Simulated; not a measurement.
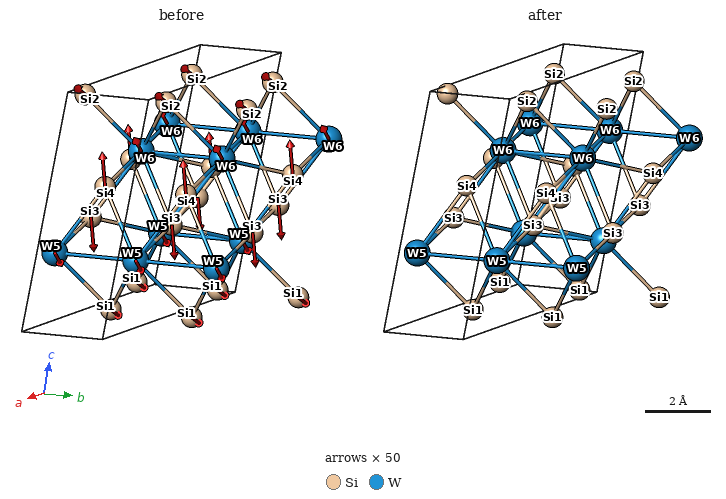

The structure of solid Si₂W (a generated structure, set up in C2/m) before (left) and after (right) a relaxation, at one scale. The red arrows give the displacements (the part carried along by the change of the cell is left out), magnified 50 times.

The picture is a ball-and-stick view of the conventional cell (2 times the calculation's cell), repeated 1 × 2 × 1 with one cell outlined, seen from a free direction. Lengths and directions refer to the drawn axes.

Case: P → Si on all its sites, cell and atoms relaxed.

Computed with DFT PBEsol, scalar-relativistic, plane waves, PAW.

Input
```yaml
crystal:
  lattice:
    - [4.4875973264, -1.4169031368, 0.2383932301]
    - [4.4875973264, 1.4169031368, 0.2383932301]
    - [-3.4995297408, 0.0, 6.892907743]
  atoms:
    - { symbol: Si, position: [0.1452993062, 0.1452993062, 0.0386530697] }
    - { symbol: Si, position: [0.8547006938, 0.8547006938, 0.9613469303] }
    - { symbol: Si, position: [0.6169082309, 0.6169082309, 0.4021447561] }
    - { symbol: Si, position: [0.3830917691, 0.3830917691, 0.5978552439] }
    - { symbol: W, position: [0.8540983748, 0.8540983748, 0.3004806742] }
    - { symbol: W, position: [0.1459016252, 0.1459016252, 0.6995193258] }
basis:
  ecutwfc: 420
kpoints:
  mp_grid: { grid: [14, 14, 6] }
hamiltonian:
  xc: pbesol
scf:
  occupations: { method: gaussian, width: 0.1 }
output:
  forces: true
  stress: true
  eigenvalues: true
relax:
  adjacent_minimum: "off"
  f_tol: 0.01
  max_steps: 60
  cell: { stress_tol: 0.1 }
```

Launched with:
```bash
dft run input.yaml --threads 1 --pin off --max-ram 2560MiB --backend cpu --events-out ev --progress --plain --runs-dir out
```

### What changed between the two?

The energy falls by 2.9 meV per atom in 3 accepted moves (4 points after the start). Largest force component: 0.11 eV/Å at the start, 0.0081 eV/Å at the end. Pressure: 0.06 GPa at the start and 0.03 GPa at the end. The SCF was repeated once at an unchanged geometry on a basis and grid sized afresh for the cell, which shifted the energy by less than 0.05 meV per atom at most. The largest moves relative to the cell, 0.024 Å, are those of Si3 and Si4. Si4 goes along [1 0 2]. Largest moves by element: Si 0.024 Å, W 0.015 Å. Cell: a 8.988 → 9.052 Å (+0.7 %), b 2.834 → 2.792 Å (−1.5 %), c 7.730 → 7.759 Å (+0.4 %). Volume −0.4 %. Some distances before and after: W5–W6 3.138 → 3.181 Å, W5–W5 2.834 → 2.792 Å, Si3–W6 2.622 → 2.641 Å, Si1–Si2 2.432 → 2.418 Å. The space group stays C2/m (No. 12). The run took 3.4 min on 1 thread of Arm Neoverse V2, with other jobs on the host, peak memory 0.84 GiB.
